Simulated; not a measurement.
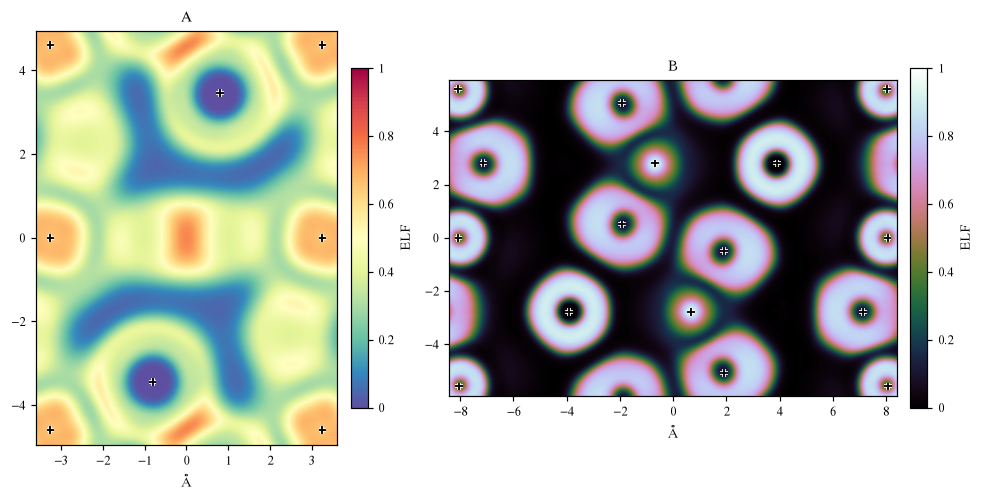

The ELF of 2 systems, each on a plane through atoms (crosses mark nuclei in the plane).

The calculation used an electronic-structure code, DFT, PAW plane waves, r2SCAN.

System 1: CsYCdSe3, the (010) plane of the conventional cell. Space group C2/m; built by placing these elements on a known structure type.

```xyz
24
Lattice="-0.0016 -16.1327 -0.0233 4.2704 -0.0003 -0.0005 -0.0017 0.0151 11.1753" Properties=species:S:1:pos:R:3 pbc="T T T"
Y    -0.0008   -8.0664   -0.0116
Y     2.1352   -0.0001   -0.0003
Y     4.2687   -8.0580    5.5755
Y     2.1326  -16.1242    5.5641
Cs   -0.0009  -12.2142    2.7841
Cs    2.1351   -4.1479    2.7955
Cs   -0.0008   -3.9049    8.3746
Cs    2.1335  -11.9714    8.3627
Cd    0.0006   -0.6693    2.7958
Cd    2.1350   -8.7358    2.7839
Cd   -0.0020  -15.4493    8.3577
Cd    2.1341   -7.3831    8.3691
Se    0.0002   -1.9064    0.5095
Se    2.1346   -9.9729    0.4976
Se   -0.0022  -14.2161    6.0707
Se    2.1338   -6.1499    6.0821
Se    4.2673  -14.2109   10.6427
Se    2.1329   -6.1444   10.6546
Se   -0.0007   -1.9000    5.0839
Se    2.1336   -9.9665    5.0720
Se   -0.0003   -7.1172    2.7809
Se    2.1341  -15.1837    2.7690
Se   -0.0013   -9.0004    8.3725
Se    2.1347   -0.9342    8.3839
```

System 2: Sb2Pt, the (110) plane of the conventional cell. Space group Pa-3.

### Which map belongs to which system?

Panel A is system 2, Sb2Pt: the plane holds Pt and Sb. Sb–Pt (2.70 Å): the ELF reaches about 0.55 near the midpoint. Panel B is system 1, CsYCdSe3: the plane holds Y, Cs, Cd and Se. Cd–Se (2.60 Å): the ELF is about 0.35 at the midpoint.

Time and hardware: of two timed runs behind this (inputs of 12 atoms), the shorter took 5.7 min of wall time and the longer 22 min, on 2 threads of Arm Neoverse N1. Launch command: `dft run input.yaml --threads 2 --pin off --max-ram 3584MiB --backend cpu --events-out ev --progress --plain --runs-dir out`. The hosts were shared, and the program was a development build.
